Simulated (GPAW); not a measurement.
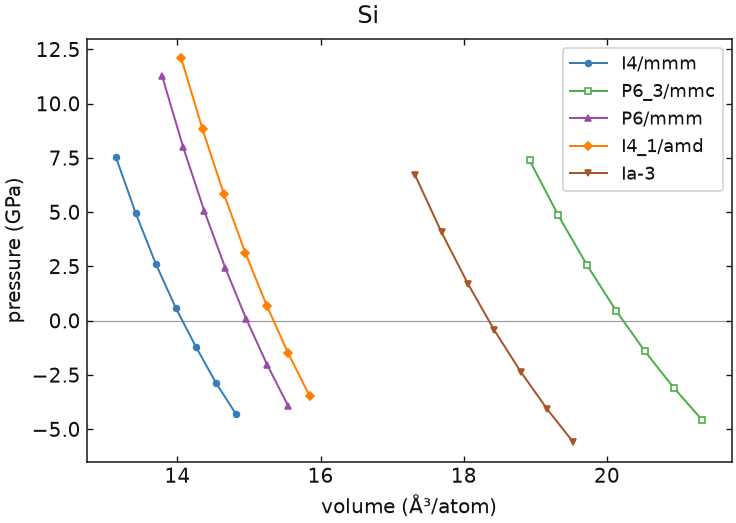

The picture above shows the pressure against volume, with one curve for each structure, for Si.

Method: PAW DFT in plane waves, on a grid or in atomic orbitals, no spin polarisation; energies at scaled volumes of the given cell, shape and fractions fixed, counted from the fit's minimum, third-order Birch-Murnaghan fit (GPAW 26.7.0). Level: r2SCAN.

```tsv
setting	value
occupations	Fermi–Dirac
smearing width	0.05 eV
potentials	GPAW PAW data sets (gpaw data 1.2.1)
wave cutoff	600 eV
```

Settings that differ: I4/mmm: k mesh 13×13×13; P6_3/mmc: k mesh 7×7×4; P6/mmm: k mesh 12×12×11; I4_1/amd: k mesh 9×9×9; Ia-3: k mesh 6×6×6.

Give the values behind the plot as a table.

I4/mmm:
```tsv
volume (Å³/atom)	pressure (GPa)
13.14	7.55
13.42	4.94
13.70	2.61
13.98	0.58
14.26	-1.20
14.54	-2.86
14.82	-4.30
```

P6_3/mmc:
```tsv
volume (Å³/atom)	pressure (GPa)
18.92	7.40
19.32	4.85
19.72	2.55
20.13	0.47
20.53	-1.40
20.93	-3.08
21.33	-4.59
```

P6/mmm:
```tsv
volume (Å³/atom)	pressure (GPa)
13.79	11.26
14.08	7.99
14.37	5.07
14.67	2.44
14.96	0.08
15.25	-2.03
15.55	-3.93
```

I4_1/amd:
```tsv
volume (Å³/atom)	pressure (GPa)
14.053	12.10
14.352	8.81
14.651	5.82
14.950	3.12
15.249	0.69
15.548	-1.50
15.847	-3.47
```

Ia-3:
```tsv
volume (Å³/atom)	pressure (GPa)
17.32	6.70
17.69	4.07
18.06	1.70
18.43	-0.44
18.80	-2.35
19.16	-4.07
19.53	-5.61
```

Note: the fit and the printed pressures don't fully agree, or the minimum lies near the end of the range; shape and atomic fractions are frozen while scaling, which makes layered, chain and framework solids too stiff.

Cost: 5 timed runs behind this (r2SCAN equation of state) took 2.8 to 27 min of wall time each (median 7.3 min), on 1 to 4 threads or MPI ranks of Arm Neoverse V2 or Intel Xeon at 2.5 GHz (Skylake/Cascade Lake). The hosts were shared with other jobs, which can slow a run.
